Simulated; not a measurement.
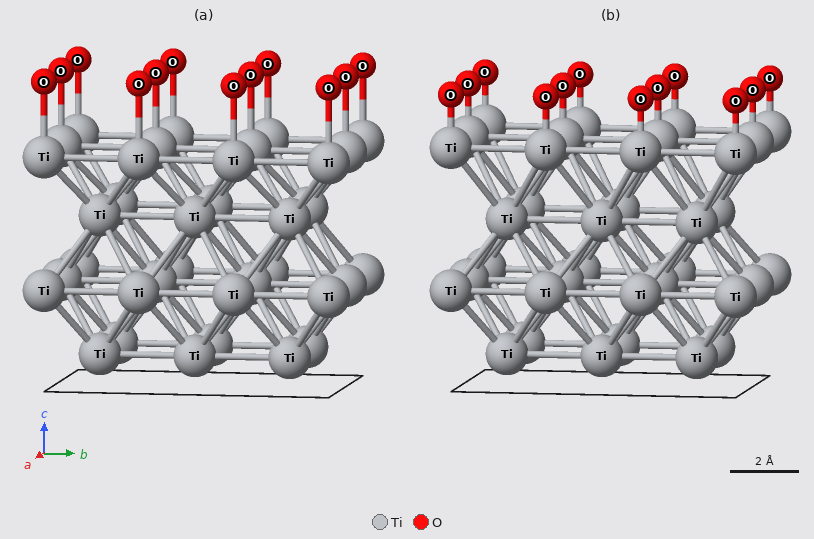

The structure of a slab of composition Ti₄O (cut from the Fm-3m phase) before (left) and after (right) a constrained relaxation, at one scale.

The picture is a ball-and-stick view of the 2 × 3 repeat of the cell, outlined in the plane, without the vacuum, seen slightly off an axis.

Case: O put at a top Ti site. The slab is the (1 0 0) face of Ti with O on it. 2 atoms are held fixed.

The calculation used DFT PBEsol, scalar-relativistic, plane waves, PAW. Set-up: plane-wave cutoff 420 eV; k-point mesh 10 × 10 × 1; occupations gaussian; smearing width 0.1 eV; no spin polarisation; dipole correction; atoms relaxed in a fixed cell; force threshold 0.03 eV/Å; at most 70 steps.

> Describe what moved and what it gained.

Over 6 geometry steps the energy falls by 3.086 eV per cell of the calculation. The largest force component left free by the constraints goes from 4.6 to 0.0017 eV/Å. The atom that moves furthest is the O atom (0.39 Å along the normal (−c)). Largest moves by element: O 0.39 Å, Ti 0.28 Å. The lattice vectors keep their values. Among the contacts that change: O–Ti 2.260 → 1.589 Å, Ti–Ti 2.760 → 3.044 Å, Ti–Ti 2.940 → 2.858 Å. The run took 2.7 min on 1 thread of Intel(R) Xeon(R) Platinum 8375C CPU @ 2.90GHz (Ice Lake), on a shared host, peak memory 0.5 GiB.

Limits of the set-up: the periodic images lie only 2.9 Å apart, so the values are limited by the cell's size.
